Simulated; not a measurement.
## Geometry relaxation, with input and output: ZrN (part 3 of 3)

The same run, continued: ZrN (slab, 14 atoms in the cell); DFT PBE, scalar-relativistic, plane waves, PAW, no spin polarisation; cutoff 420 eV, 11×8×1 k-mesh, Gaussian smearing of 0.1 eV. The structure derives from an entry of the Crystallography Open Database. It belongs to a series of runs on one base structure; here: (1 1 0) slab, atoms relaxed.

Geometry of the input (Å; fractional positions):
```
3.2489  0.0000  0.0000
0.0000  4.5947  0.0000
0.0000  0.0000  24.7467
Zr 0.5000  0.5000  0.3031
N  0.5000  0.0000  0.3031
Zr 0.0000  0.0000  0.3687
N  0.0000  0.5000  0.3687
Zr 0.5000  0.5000  0.4344
N  0.5000  0.0000  0.4344
Zr 0.0000  0.0000  0.5000
N  0.0000  0.5000  0.5000
Zr 0.5000  0.5000  0.5656
N  0.5000  0.0000  0.5656
Zr 0.0000  0.0000  0.6313
N  0.0000  0.5000  0.6313
Zr 0.5000  0.5000  0.6969
N  0.5000  0.0000  0.6969
```

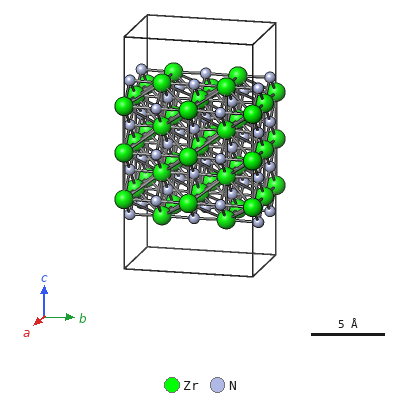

Fig. 1: The geometry at step 5 of the log (ball-and-stick view of the 2 × 2 repeat of the cell, with the vacuum cut short, seen slightly off an axis).

Run as:
```bash
dft run input.yaml --threads 1 --pin off --max-ram 2560MiB --backend cpu --events-out ev --progress --plain --runs-dir out
```

Results in brief

- outcome: converged
- electrons treated: 119
- free energy: −31994.3832 eV
- work function, top face: 2.82 eV
- work function, bottom face: 2.82 eV
- Fermi energy: 6.487 eV
- gap on the k-point mesh: none (metallic)
- final volume: 369.41 Å³
- work function (upper face): 2.82 eV
- largest force (length of the vector) at the end: 0.019 eV/Å
- hardware: 1 thread of Oxide Virtual Turin-like (Zen 5), 32 GiB of memory available, shared host
- wall time: 3.3 min
- peak memory: 0.98 GiB

Remarks

Warnings of the run: the exchange-correlation potential is rough where the density is thin. The cell holds an odd number of electrons but the run has no spin polarisation.
